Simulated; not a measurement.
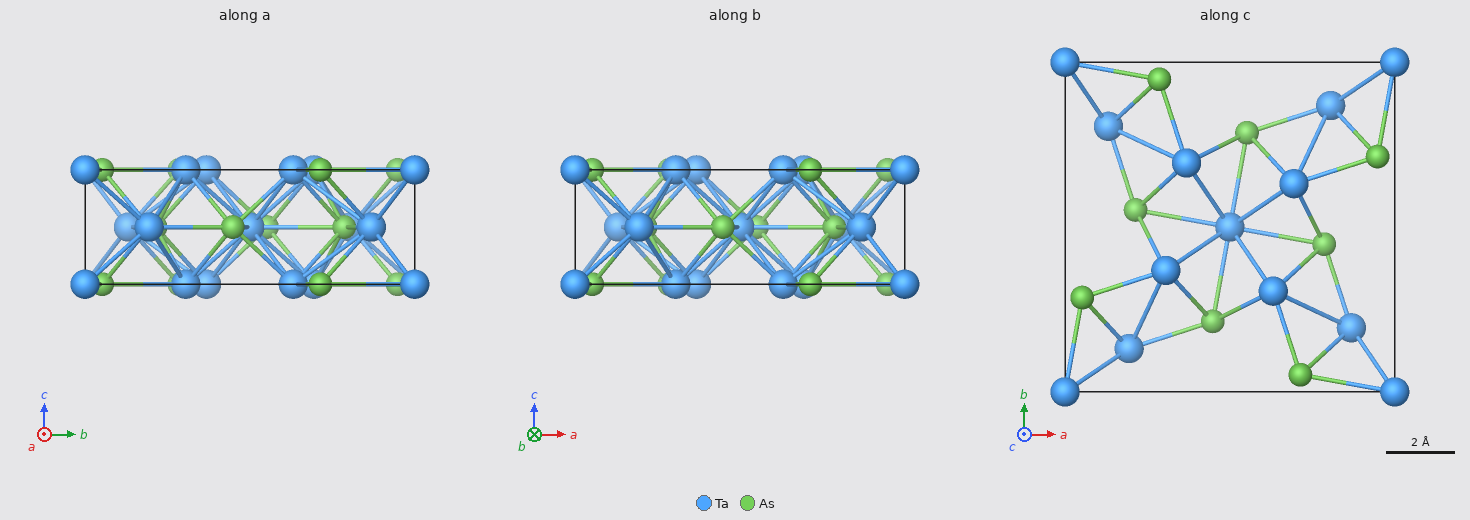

Shown here is a ball-and-stick view of the crystal, taken along the a axis, along the b axis and along the c axis. The conventional unit cell is outlined; an atom on or near a face, edge or corner is repeated at each equivalent position.

Edges and angles: a = 9.720 Å, b = 9.720 Å, c = 3.370 Å, α = 90.00°, β = 90.00°, γ = 90.00°.

The composition is Ta₅As₄.

What lattice type does the structure have?

Answer. Body-centred tetragonal.

Determine the space group.

Answer. I4/m (No. 87), with Ta on 2a, Ta on 8h and As on 8h.

What lies around As?

Answer. Each As has six Ta at about 2.6 to 2.8 Å.

Is the bonded network molecular, chain-like, layered or three-dimensional?

Answer. The bonds build a three-dimensional framework.

The cell started as a structure as deposited in the Crystallography Open Database. Earlier steps of the study, as a rule a relaxation of our own, may have changed the cell and positions, so they can lie some per cent off the listed ones. It was run through an electronic-structure code as a DFT input.

Time and hardware: the LDA elastic-constant run behind this (9 atoms in its input) took 11 min of wall time on 4 threads of virtual AMD Turin (Zen 5), with a peak memory of 7 GiB. The host was shared with other jobs. The program was a development build.
